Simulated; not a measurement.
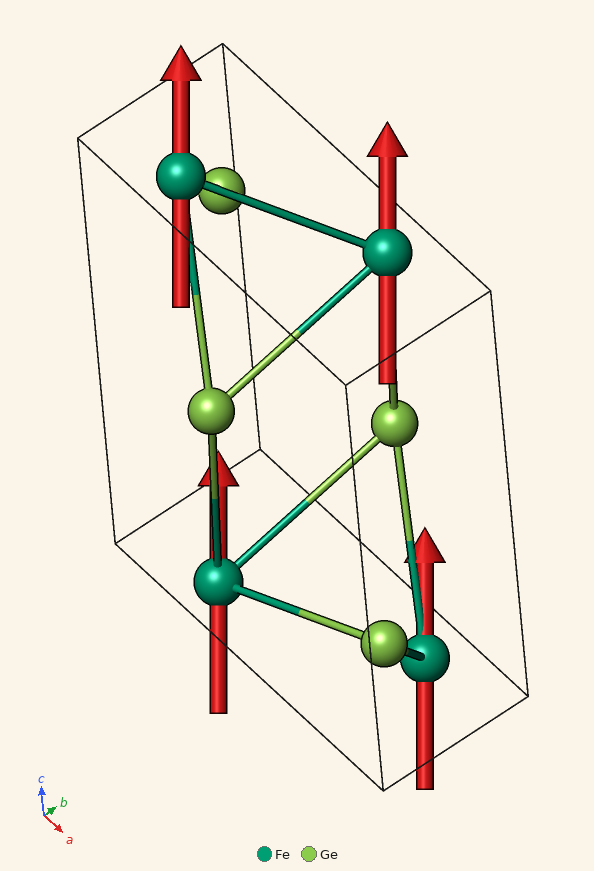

Drawn in the ball-and-stick manner and seen slightly off an axis. Thin lines show the simulation cell, with boundary atoms drawn in all their periodic places. Arrows are the site magnetic moments above 0.25 μB; longer means larger, and red and blue are up and down (without spin-orbit coupling the axis itself is arbitrary).

This is the state reached for FeGe2. Level of theory and settings: unnamed code, DFT PBE, scalar-relativistic, plane waves, PAW, a kinetic-energy cutoff of 420 eV, a 10×10×10 k-point grid, Gaussian smearing of 0.1 eV, collinear spins.

> Which kind of magnetic order is this?

Ferromagnetic (within this cell). Site moments: 2 Fe +1.3 μB. The net spin moment of the whole cell is 2.4 μB, including what lies between the atoms and on sites without an arrow.

Starting structure: a structure listed in the Materials Project. Earlier steps of the study may have refined or changed the cell and positions. A calculation with the program used it as input.

Timing: the run behind this (6 atoms in its input, 2 SCF iterations) took 2.3 min of wall time on 2 threads of Arm Neoverse V1, with a peak memory of 1.3 GiB. The host was shared with other jobs. The program was a development build.
